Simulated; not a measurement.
Structure data:

```xyz
6
Lattice="3.9833 0.0000 0.0000 -1.9916 3.4496 0.0000 0.0000 0.0000 24.3177" Properties=species:S:1:pos:R:3 pbc="T T T"
Se    0.0000    0.0000    8.6952
Zn    0.0000    2.2997    9.5083
Se    0.0000    2.2997   11.9476
Zn    1.9916    1.1499   12.5902
Se    1.9916    1.1499   15.2958
Zn    1.9916    3.4496   15.6225
```

**What would you see if this were drawn?**

This is ZnSe. The cell has 6 atoms, namely 3 Zn, 3 Se. Zn takes three kinds of site: 1b with four Se in a tetrahedral arrangement at 2.44 Å; 1c with four Se in a distorted tetrahedral arrangement at 2.39 to 2.71 Å; 1a with three Se in a trigonal planar arrangement at 2.32 Å. Se takes three kinds of site: 1a with three Zn in a trigonal pyramidal arrangement at 2.44 Å; 1b with four Zn in a tetrahedral arrangement at 2.39 to 2.44 Å; 1c with four Zn in a distorted tetrahedral arrangement at 2.32 to 2.71 Å. The contacts within bonding distance build ZnSe layers parallel to (001).

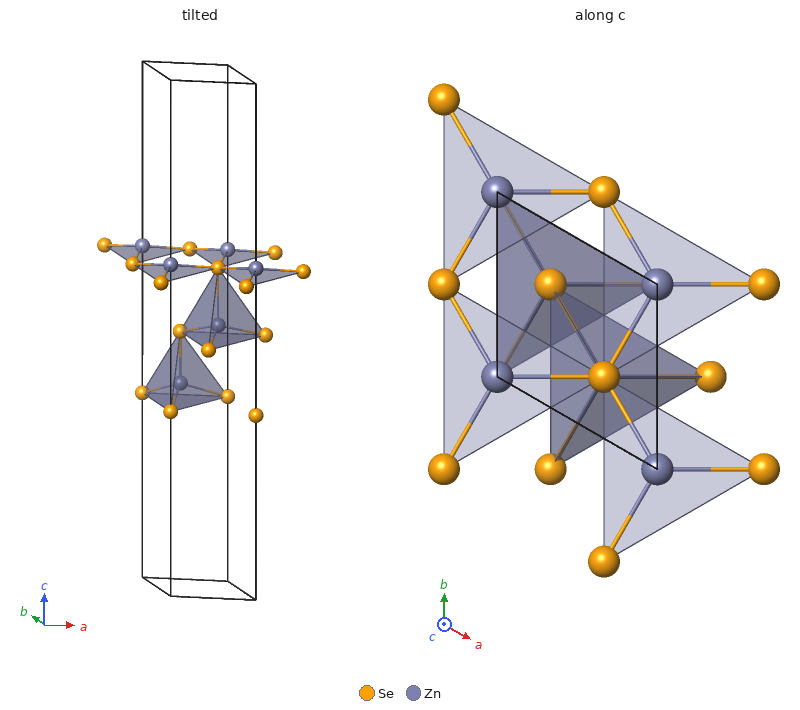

Crystal structure, polyhedral style, seen slightly off an axis and along the c axis. Thin lines show the simulation cell, with boundary atoms drawn in all their periodic places. Some neighbours outside the box are added.

Origin of the cell: a structure based on an entry of the Crystallography Open Database, from which, or from its relaxed cell, a slab was cut. The atoms were relaxed in a fixed cell with the program, DFT PBEsol, scalar-relativistic, plane waves, PAW, but for three held in place.

Some atoms or directions were held in place while the rest relaxed, and force components of up to 1.0 eV/Å remain.

Run time: a run of the PBEsol relaxation behind this (6 atoms in its input) took 83 s on 2 threads of Arm Neoverse V1, with a peak memory of 0.63 GiB. Command: `dft run input.yaml --threads 2 --pin off --max-ram 5120MiB --backend cpu --events-out ev --progress --plain --runs-dir out`. The host was shared, and the program was a development build.
